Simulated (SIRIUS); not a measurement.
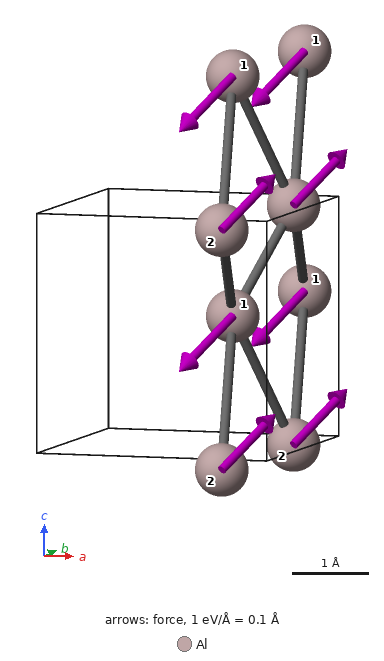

Starting geometry of solid Al (set up in P-1) (coarse preliminary run) with the computed forces as purple arrows. The picture is a ball-and-stick view of the cell of the calculation, seen slightly off an axis.

The run lets cell and atoms move.

Level of theory: Kohn-Sham DFT of a periodic cell, PBE, dojo-sr-PBE-0.4.1-standard in SIRIUS. (plane-wave cutoff 557.3 eV; k-point mesh 4 × 4 × 4; occupations fermi-dirac; smearing width 0.05 eV; target pressure 20 GPa; optimiser BFGS; no spin polarisation)

What follows when this structure is relaxed?

It isn't relaxed: the largest force vector, on Al atoms, is 11.91 eV/Å. The final displacements follow the starting forces only in part (cosine between the two patterns 0.79). Over 15 geometry steps the energy falls by 2068 meV per atom. With the target pressure of 20 GPa, the enthalpy E + pV changes by −2303 meV per atom. The largest force component goes from 8.6 to 0.0023 eV/Å. Pressure: 50.25 GPa at the start and 19.98 GPa at the end. The largest moves relative to the cell, 0.51 Å, are those of Al1 and Al2. Al1 goes roughly along [−3 −1 −1]. The volume changes by −11.7 %, with a 3.182 → 2.535 Å (−20.3 %), b 3.182 → 3.188 Å (+0.2 %), c 3.182 → 3.523 Å (+10.7 %), β 90.0° → 88.6°. Some distances before and after: Al1–Al2 3.830 → 2.713 Å, Al1–Al2 (another image) 3.636 → 2.672 Å, Al1–Al2 (another image) 1.862 → 2.713 Å, Al1–Al2 (another image) 3.468 → 2.713 Å. New near contacts form, among them: Al1–Al2 (3.25 → 2.67 Å), Al1–Al2 (3.47 → 2.71 Å), Al1–Al2 (3.64 → 2.67 Å), Al1–Al2 (3.83 → 2.71 Å). Bond angles that change, for instance: Al2–Al1–Al2 154.4° → 123.9°, Al2–Al1–Al2 147.4° → 123.8°, Al2–Al1–Al2 93.4° → 72.0°. The space group (tolerance 0.01 Å) goes from P-1 (No. 2) to C2/m (No. 12). Cost: 2 min on 1 thread of Arm Neoverse V1, with other jobs on the host, peak memory 0.2 GiB.

Limits of the set-up: the k-point mesh may be coarse for a cell with partly filled bands.
